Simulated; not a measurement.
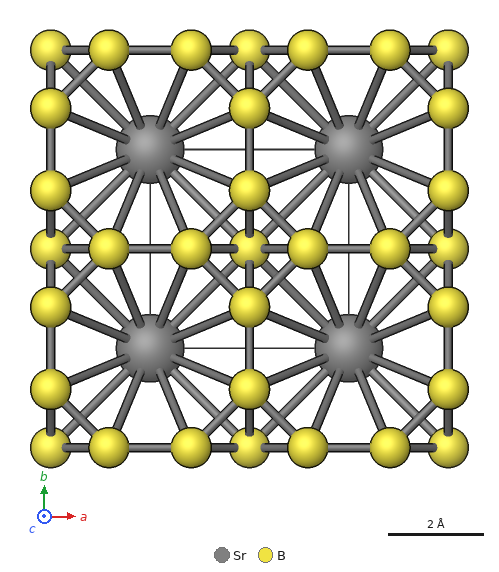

This is the input geometry for a relaxation of crystalline SrB6 (set up in Pm-3m). The picture is a ball-and-stick view of the cell of the calculation, seen along the c axis.

The run lets cell and atoms move.

All numbers below come from an electronic-structure code, Kohn-Sham DFT of a periodic cell, LDA, built-in PAW.

The input:
```yaml
crystal:
  lattice:
    - [4.19, 0.0, 0.0]
    - [0.0, 4.19, 0.0]
    - [0.0, 0.0, 4.19]
  atoms:
    - { symbol: Sr, position: [0.0, 0.0, 0.0] }
    - { symbol: B, position: [0.5, 0.793, 0.5] }
    - { symbol: B, position: [0.5, 0.207, 0.5] }
    - { symbol: B, position: [0.793, 0.5, 0.5] }
    - { symbol: B, position: [0.207, 0.5, 0.5] }
    - { symbol: B, position: [0.5, 0.5, 0.793] }
    - { symbol: B, position: [0.5, 0.5, 0.207] }
hamiltonian:
  xc: lda
  pseudopotentials: { kind: paw }
kpoints:
  mp_grid: { grid: [6, 6, 6] }
scf:
  occupations: { method: fermi_dirac, width: 0.05 }
output:
  forces: true
  stress: true
  eigenvalues: true
relax:
  f_tol: 0.01
  max_steps: 40
  cell: { stress_tol: 0.05 }
```

Command:
```bash
dft run input.yaml --threads 4 --pin off --max-ram 11264MiB --backend cpu --events-out ev --progress --plain --runs-dir out
```

**Where does the relaxation end?**

The largest moves relative to the cell, 0.017 Å, are those of B atoms. Sr stays in place. Cell: a = b = c 4.190 → 4.135 Å (−1.3 %). Volume −3.9 %. Near-neighbour distances that change, for instance: B–B 1.735 → 1.678 Å, B–Sr 3.087 → 3.042 Å. The space group stays Pm-3m (No. 221). Over 5 accepted moves (7 points after the start) the energy falls by 85.9 meV per cell of the calculation. The largest force component goes from 0.75 to under 0.0001 eV/Å. Pressure: −4.73 GPa at the start and 0.00 GPa at the end. The SCF was repeated twice at an unchanged geometry on a basis and grid sized afresh for the cell, which shifted the energy by 3.8 meV per cell of the calculation at most. The run took 3.9 s on 4 threads of Arm Neoverse V2, with other jobs on the host, peak memory 0.35 GiB.

After the run, drawn alike:

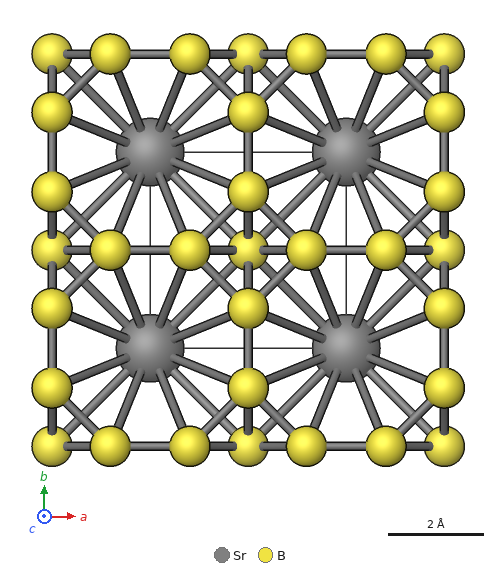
